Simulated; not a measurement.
Input of the run:

```
crystal:
  lattice:
    - [0.0, 2.2972417931, 2.2972417931]
    - [2.3206736594, 0.0, 2.2972417931]
    - [2.3206736594, 2.2972417931, 0.0]
  atoms:
    - { symbol: Na, position: [0.0, 0.0, 0.0] }
    - { symbol: F, position: [0.5, 0.5, 0.5] }
kpoints:
  mp_grid: { grid: [10, 10, 10] }
  band_path:
    path:
      - [0.0, 0.0, 0.0]
      - [0.5, 0.0, 0.5]
      - [0.625, 0.25, 0.625]
      - [0.375, 0.375, 0.75]
      - [0.5, 0.5, 0.5]
      - [0.5, 0.25, 0.75]
    npoints: 1
hamiltonian:
  xc: r2scan
scf:
  occupations: { method: fixed }
  n_extra_bands: 4
output:
  forces: true
  stress: true
  eigenvalues: true
  write_density: true
  write_potential: true
  elf: true
  volumetric_format: npy
```

Launched with:
```bash
dft run input.yaml --threads 4 --pin off --max-ram 5529MiB --backend cpu --events-out ev --progress --plain --runs-dir out
```

What will the density of states look like?

There is a gap; over the k points computed it is 7.22 eV (direct among those points). The upper group of valence states starts about 1.6 eV under the valence-band top, with a gap beneath it; it holds about 6 electrons a cell. Within the window shown, the tallest peak of the filled states lies 0.3 eV under the valence-band top, at about 7.7 states per eV and cell.

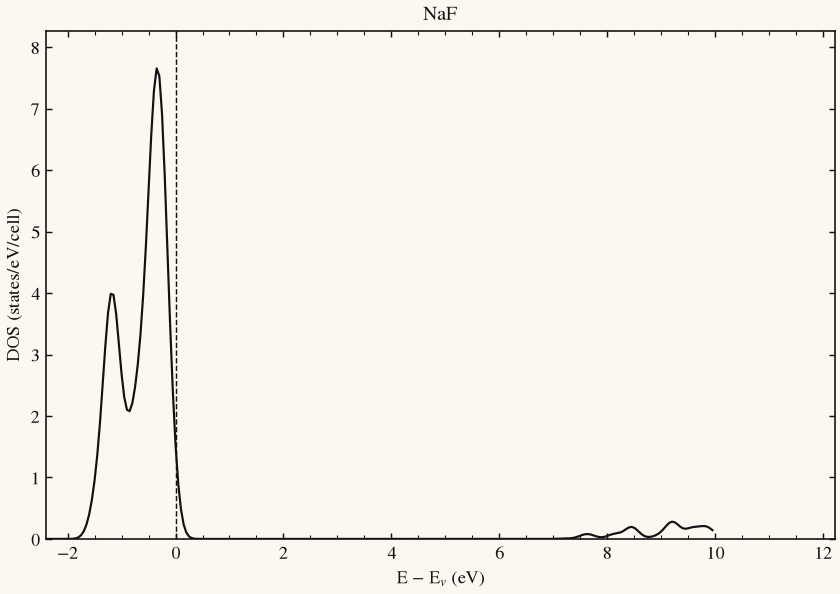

Density of states. Energies are counted from the top of the valence band. The curve is built from the levels of the k mesh with Gaussians 0.3 eV wide, which also blur the band edges.

Run time: the r2SCAN single point behind this (2 atoms in its input) took 2.7 s (wall time) on 4 threads of Arm Neoverse N1. The host was shared with other jobs. The program was a development build.
